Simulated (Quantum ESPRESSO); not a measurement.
# PbO2 (Fm-3m) in Quantum ESPRESSO: equation of state

Aim: energy against volume of PbO2 in PBE, for its equilibrium volume and stiffness.

Everything below comes from runs of Quantum ESPRESSO 7.5. Logs are shortened: lines on timing, memory, paths and dates and some standing lists are left out, and cuts for length are marked.

## 1. The structure

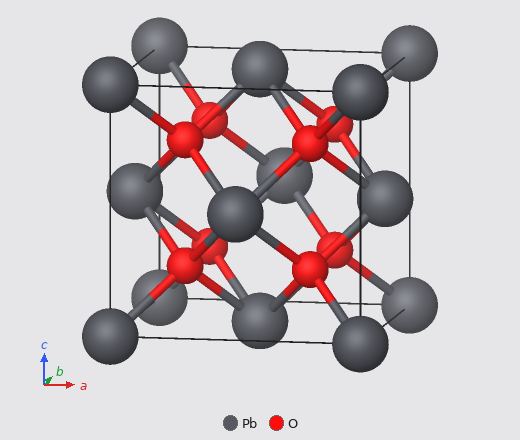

The structure, seen slightly off an axis (lead dark grey, oxygen red).

The cell comes from a database or a generator and needn't be the stable form of this composition.

## 2. Single point, PBE, 12.36 Å³/atom

pw.in reads:

```
&CONTROL
  calculation = 'scf'
  prefix = 'pwscf'
  outdir = './tmp'
  pseudo_dir = './pseudo'
  tprnfor = .true.
  tstress = .true.
  disk_io = 'nowf'
/
&SYSTEM
  ibrav = 0
  nat = 3
  ntyp = 2
  ecutwfc = 55
  ecutrho = 440
  nbnd = 20
  occupations = 'smearing'
  smearing = 'fd'
  degauss = 0.00367493
/
&ELECTRONS
  conv_thr = 6d-10
  electron_maxstep = 120
  mixing_beta = 0.5
/
ATOMIC_SPECIES
Pb   207.2000 Pb.pbe-dn-kjpaw_psl.0.2.2.UPF
O     15.9990 O.pbe-n-kjpaw_psl.0.1.UPF
CELL_PARAMETERS angstrom
   0.0000000000    2.6468338291    2.6468338291
   2.6468338291    0.0000000000    2.6468338291
   2.6468338291    2.6468338291    0.0000000000
ATOMIC_POSITIONS crystal
Pb     0.0000000000    0.0000000000    0.0000000000
O      0.7500000000    0.7500000000    0.7500000000
O      0.2500000000    0.2500000000    0.2500000000
K_POINTS automatic
9 9 9 0 0 0
```

Potentials or basis: SSSP 1.3 efficiency PBE.

Launch:

```sh
OMP_NUM_THREADS=1 pw.x -in pw.in > pw.out
```

pw.out:

```text
This program is part of the open-source Quantum ESPRESSO suite
     for quantum simulation of materials; please cite
         "P. Giannozzi et al., J. Phys.:Condens. Matter 21 395502 (2009);
         "P. Giannozzi et al., J. Phys.:Condens. Matter 29 465901 (2017);
         "P. Giannozzi et al., J. Chem. Phys. 152 154105 (2020);
     in publications or presentations arising from this work. More details at

     file Pb.pbe-dn-kjpaw_psl.0.2.2.UPF: wavefunction(s)  6S renormalized
     file O.pbe-n-kjpaw_psl.0.1.UPF: wavefunction(s)  2P renormalized
     Message from routine setup:
     using ibrav=0 with symmetry is DISCOURAGED, use correct ibrav instead

     Subspace diagonalization in iterative solution of the eigenvalue problem:
     a serial algorithm will be used

     G-vector sticks info
     --------------------
     sticks:   dense  smooth     PW     G-vecs:    dense   smooth      PW
     Sum        1519     757    241                39189    13803    2397

     Using Slab Decomposition

     bravais-lattice index     =            0
     lattice parameter (alat)  =       7.0736  a.u.
     unit-cell volume          =     250.2688 (a.u.)^3
     number of atoms/cell      =            3
     number of atomic types    =            2
     number of electrons       =        26.00
     number of Kohn-Sham states=           20
     kinetic-energy cutoff     =      55.0000  Ry
     charge density cutoff     =     440.0000  Ry
     scf convergence threshold =      6.0E-10
     mixing beta               =       0.5000
     number of iterations used =            8  plain     mixing
     Exchange-correlation= SLA  PW   PBX  PBC
                           (   1   4   3   4   0   0   0)

     celldm(1)=   7.073601  celldm(2)=   0.000000  celldm(3)=   0.000000
     celldm(4)=   0.000000  celldm(5)=   0.000000  celldm(6)=   0.000000

     crystal axes: (cart. coord. in units of alat)
               a(1) = (   0.000000   0.707107   0.707107 )
               a(2) = (   0.707107   0.000000   0.707107 )
               a(3) = (   0.707107   0.707107   0.000000 )

     reciprocal axes: (cart. coord. in units 2 pi/alat)
               b(1) = ( -0.707107  0.707107  0.707107 )
               b(2) = (  0.707107 -0.707107  0.707107 )
               b(3) = (  0.707107  0.707107 -0.707107 )

     PseudoPot. # 1 for Pb read from file:
     Pb.pbe-dn-kjpaw_psl.0.2.2.UPF
     Pseudo is Projector augmented-wave + core cor, Zval = 14.0
     Generated using "atomic" code by A. Dal Corso  v.5.0.99 svn rev. 10869
     Shape of augmentation charge: PSQ
     Using radial grid of 1281 points,  6 beta functions with:
                l(1) =   0
                l(2) =   0
                l(3) =   1
                l(4) =   1
                l(5) =   2
                l(6) =   2
     Q(r) pseudized with 0 coefficients

     PseudoPot. # 2 for O  read from file:
     O.pbe-n-kjpaw_psl.0.1.UPF
     Pseudo is Projector augmented-wave + core cor, Zval =  6.0
     Generated using "atomic" code by A. Dal Corso  v.5.0.99 svn rev. 10869
     Shape of augmentation charge: BESSEL
     Using radial grid of 1095 points,  4 beta functions with:
                l(1) =   0
                l(2) =   0
                l(3) =   1
                l(4) =   1
     Q(r) pseudized with 0 coefficients

     atomic species   valence    mass     pseudopotential
     Pb               14.00   207.20000     Pb( 1.00)
     O                 6.00    15.99900     O ( 1.00)

     48 Sym. Ops., with inversion, found

   Cartesian axes

     site n.     atom                  positions (alat units)
         1        Pb     tau(   1) = (   0.0000000   0.0000000   0.0000000  )
         2        O      tau(   2) = (   1.0606602   1.0606602   1.0606602  )
         3        O      tau(   3) = (   0.3535534   0.3535534   0.3535534  )

     number of k points=    35  Fermi-Dirac smearing, width (Ry)=  0.0037
                       cart. coord. in units 2pi/alat
        k(    1) = (   0.0000000   0.0000000   0.0000000), wk =   0.0027435
        k(    2) = (   0.0785674   0.0785674  -0.0785674), wk =   0.0219479
        k(    3) = (   0.1571348   0.1571348  -0.1571348), wk =   0.0219479
        k(    4) = (   0.2357023   0.2357023  -0.2357023), wk =   0.0219479
        k(    5) = (   0.3142697   0.3142697  -0.3142697), wk =   0.0219479
        k(    6) = (   0.1571348   0.0000000   0.0000000), wk =   0.0164609
[... 27 lines left out ...]
        k(   34) = (  -0.0000000  -0.4714045   0.6285394), wk =   0.0658436
        k(   35) = (  -0.0785674  -0.3928371   0.7071068), wk =   0.0658436

     Dense  grid:    39189 G-vectors     FFT dimensions: (  48,  48,  48)

     Smooth grid:    13803 G-vectors     FFT dimensions: (  36,  36,  36)

     Initial potential from superposition of free atoms

     starting charge      25.9976, renormalised to      26.0000
     Starting wfcs are   17 randomized atomic wfcs +    3 random wfcs
     Checking if some PAW data can be deallocated...

     Self-consistent Calculation

     iteration #  1     ecut=    55.00 Ry     beta= 0.50
     Davidson diagonalization with overlap
     ethr =  1.00E-02,  avg # of iterations =  7.0

     total energy              =    -953.40867010 Ry
     estimated scf accuracy    <       0.78552664 Ry

     iteration #  2     ecut=    55.00 Ry     beta= 0.50
     Davidson diagonalization with overlap
     ethr =  3.02E-03,  avg # of iterations =  2.2
[... 4 lines left out ...]
     iteration #  3     ecut=    55.00 Ry     beta= 0.50
     Davidson diagonalization with overlap
     ethr =  7.61E-04,  avg # of iterations =  4.6

     total energy              =    -953.73035264 Ry
     estimated scf accuracy    <       0.00789332 Ry

     iteration #  4     ecut=    55.00 Ry     beta= 0.50
     Davidson diagonalization with overlap
     c_bands:  1 eigenvalues not converged
     ethr =  3.04E-05,  avg # of iterations =  8.4

     total energy              =    -953.74050212 Ry
     estimated scf accuracy    <       0.00105672 Ry

     iteration #  5     ecut=    55.00 Ry     beta= 0.50
     Davidson diagonalization with overlap
     c_bands:  1 eigenvalues not converged
     ethr =  4.06E-06,  avg # of iterations =  6.6

     total energy              =    -953.74088291 Ry
     estimated scf accuracy    <       0.00039788 Ry

     iteration #  6     ecut=    55.00 Ry     beta= 0.50
     Davidson diagonalization with overlap
     ethr =  1.53E-06,  avg # of iterations =  2.6

     total energy              =    -953.74095687 Ry
     estimated scf accuracy    <       0.00000593 Ry
[... 54 lines left out ...]
     total energy              =    -953.74096961 Ry
     estimated scf accuracy    <       0.00000002 Ry

     iteration # 15     ecut=    55.00 Ry     beta= 0.50
     Davidson diagonalization with overlap
     ethr =  6.69E-11,  avg # of iterations =  2.0

     End of self-consistent calculation

          k = 0.0000 0.0000 0.0000 (  1759 PWs)   bands (ev):

    -8.0365  -4.8207  -4.8207  -4.8207  -4.8139  -4.5179  -4.5179   8.7124
     8.9104   8.9104   8.9104   9.6772   9.6772   9.6772  18.1666  18.1666
    18.1666  23.0709  26.9057  26.9057

          k = 0.0786 0.0786-0.0786 (  1738 PWs)   bands (ev):

    -7.9265  -5.4913  -4.8023  -4.8023  -4.5193  -4.5193  -4.1242   7.4685
     8.7186   8.7862   8.7862   9.6619   9.6619  10.9185  17.9104  18.4450
    18.4450  24.0666  26.8253  26.8253
[... 91 lines left out ...]
          k =-0.0786-0.3928 0.3928 (  1734 PWs)   bands (ev):

    -7.0659  -6.6077  -4.6410  -4.5822  -4.5141  -4.0347  -3.3539   3.5331
     7.1066   7.5661   8.3328   9.8480  10.5000  13.6476  18.8468  20.4138
    21.0903  23.1102  26.4765  29.7274

          k = 0.0000-0.3143 0.3143 (  1724 PWs)   bands (ev):

    -7.1901  -6.5400  -4.6790  -4.5901  -4.5424  -4.3180  -3.2615   4.2447
     7.5332   8.0088   8.1496   9.5502  10.4785  13.2674  18.1616  20.2228
    20.4297  24.2715  26.3105  29.2886

          k = 0.4714 0.0000 0.0000 (  1728 PWs)   bands (ev):

    -6.9342  -6.7872  -4.6287  -4.5884  -4.5884  -4.4586  -2.7970   3.6599
     6.6758   6.6758  10.2029  10.6100  10.6100  12.7489  16.7121  21.4023
    21.4023  22.5461  27.5307  29.6177
[... 19 lines left out ...]
          k = 0.6285 0.0000 0.0000 (  1720 PWs)   bands (ev):

    -7.0465  -6.5108  -4.6735  -4.5136  -4.5136  -4.4411  -2.5289   2.6559
     6.2040   6.2040  10.6567  10.8113  10.8113  12.9222  17.3973  20.8750
    22.2956  22.2956  27.8038  28.5178

          k = 0.0000-0.6285 0.6285 (  1714 PWs)   bands (ev):

    -7.0560  -6.5068  -4.6690  -4.5114  -4.4484  -4.3694  -2.6273   2.5375
     6.2107   6.2422  10.4952  10.7573  10.7661  13.0782  17.9310  20.5049
    22.1714  22.3711  28.0408  28.6349

          k = 0.3143 0.1571 0.0000 (  1728 PWs)   bands (ev):

    -7.3969  -6.3614  -4.7032  -4.6560  -4.5512  -4.4711  -3.2866   5.0203
     7.5246   7.6850   9.4027   9.5041  10.3424  12.6295  17.2760  19.8894
    20.1516  24.6336  26.9413  28.4311
[... 25 lines left out ...]
          k =-0.0786-0.3928 0.5500 (  1722 PWs)   bands (ev):

    -6.9624  -6.7070  -4.6028  -4.5733  -4.4904  -3.7339  -3.4356   2.9405
     6.2832   7.7029   8.5727  10.3577  10.6793  13.6470  19.3089  20.1228
    21.4731  22.2537  27.1085  29.4139

          k = 0.0000-0.3143 0.4714 (  1734 PWs)   bands (ev):

    -6.9561  -6.7412  -4.5977  -4.5950  -4.5156  -4.0060  -3.2866   3.3245
     6.5713   7.9994   8.2748  10.0954  10.6626  13.5502  18.6705  20.5217
    21.2841  22.6219  26.8074  29.5599

          k =-0.0786-0.5500 0.7071 (  1717 PWs)   bands (ev):

    -7.0009  -6.6109  -4.6541  -4.5143  -4.4614  -4.2776  -2.7685   2.6691
     6.0783   6.6702  10.0822  10.5831  10.8827  13.1943  18.0394  20.7717
    21.7038  22.3856  28.0293  28.9362
[... 7 lines left out ...]
          k =-0.0786-0.3928 0.7071 (  1723 PWs)   bands (ev):

    -6.8689  -6.8052  -4.6149  -4.5160  -4.4954  -3.7222  -3.3338   2.6702
     5.9264   7.8744   8.5767  10.5229  10.9357  13.5711  19.3458  20.4141
    20.6824  22.4974  27.5101  29.0528

     the Fermi energy is    10.9895 ev

!    total energy              =    -953.74096962 Ry
     total all-electron energy =    -42064.963220 Ry
     estimated scf accuracy    <          4.3E-11 Ry
     smearing contrib. (-TS)   =      -0.00043131 Ry
     internal energy E=F+TS    =    -953.74053831 Ry

     The total energy is F=E-TS. E is the sum of the following terms:
     one-electron contribution =     -26.47377886 Ry
     hartree contribution      =      37.31080136 Ry
     xc contribution           =     -59.41973927 Ry
     ewald contribution        =    -157.60897233 Ry
     one-center paw contrib.   =    -747.54884921 Ry

     convergence has been achieved in  15 iterations

     Forces acting on atoms (cartesian axes, Ry/au):

     atom    1 type  1   force =    -0.00000000    0.00000000   -0.00000000
     atom    2 type  2   force =    -0.00000000    0.00000000   -0.00000000
     atom    3 type  2   force =     0.00000000   -0.00000000    0.00000000

     Total force =     0.000000     Total SCF correction =     0.000000

     Computing stress (Cartesian axis) and pressure

          total   stress  (Ry/bohr**3)                   (kbar)     P=      111.95
   0.00076104  -0.00000000  -0.00000000          111.95       -0.00       -0.00
  -0.00000000   0.00076104  -0.00000000           -0.00      111.95       -0.00
   0.00000000  -0.00000000   0.00076104            0.00       -0.00      111.95

=------------------------------------------------------------------------------=
   JOB DONE.
=------------------------------------------------------------------------------=
```

It took 50 s on 1 thread of Intel Xeon Platinum 8259CL at 2.50GHz (Skylake/Cascade Lake), shared host; peak memory 0.22 GiB.

Results:

```yaml
Free_energy: -12976.3070 eV
Pressure: 11.2 GPa
Band_gap_on_the_k_mesh: none (metal or under the smearing width)
```

## 3. Single point, PBE, 12.63 Å³/atom

pw.in: that of step 2 with these lines changed.

```diff
@@ -29,5 +29,5 @@
 CELL_PARAMETERS angstrom
-   0.0000000000    2.6468338291    2.6468338291
-   2.6468338291    0.0000000000    2.6468338291
-   2.6468338291    2.6468338291    0.0000000000
+   0.0000000000    2.6654741181    2.6654741181
+   2.6654741181    0.0000000000    2.6654741181
+   2.6654741181    2.6654741181    0.0000000000
 ATOMIC_POSITIONS crystal
```

Potentials or basis: SSSP 1.3 efficiency PBE.

Launch:

```sh
OMP_NUM_THREADS=1 pw.x -in pw.in > pw.out
```

Run time: 50 s. Hardware: 1 thread of Intel Xeon Platinum 8259CL at 2.50GHz (Skylake/Cascade Lake), shared host; peak memory 0.23 GiB.

The run converged. Its results:

| Quantity | Value |
| --- | --- |
| Free energy | -12976.3545 eV |
| Pressure | 7.5 GPa |
| Band gap on the k mesh | none (metal or under the smearing width) |

## 4. Single point, PBE, 12.89 Å³/atom

pw.in: that of step 3 with these lines changed.

```diff
@@ -29,5 +29,5 @@
 CELL_PARAMETERS angstrom
-   0.0000000000    2.6654741181    2.6654741181
-   2.6654741181    0.0000000000    2.6654741181
-   2.6654741181    2.6654741181    0.0000000000
+   0.0000000000    2.6838572791    2.6838572791
+   2.6838572791    0.0000000000    2.6838572791
+   2.6838572791    2.6838572791    0.0000000000
 ATOMIC_POSITIONS crystal
```

Launch:

```sh
OMP_NUM_THREADS=1 pw.x -in pw.in > pw.out
```

It took 50 s on 1 thread of Intel Xeon Platinum 8259CL at 2.50GHz (Skylake/Cascade Lake), shared host; peak memory 0.23 GiB.

It converged, with:

| Property | Result |
| --- | --- |
| Free energy | -12976.3846 eV |
| Pressure | 4.1 GPa |
| Band gap on the k mesh | none (metal or under the smearing width) |

(Part 1 of 2 ends here.)
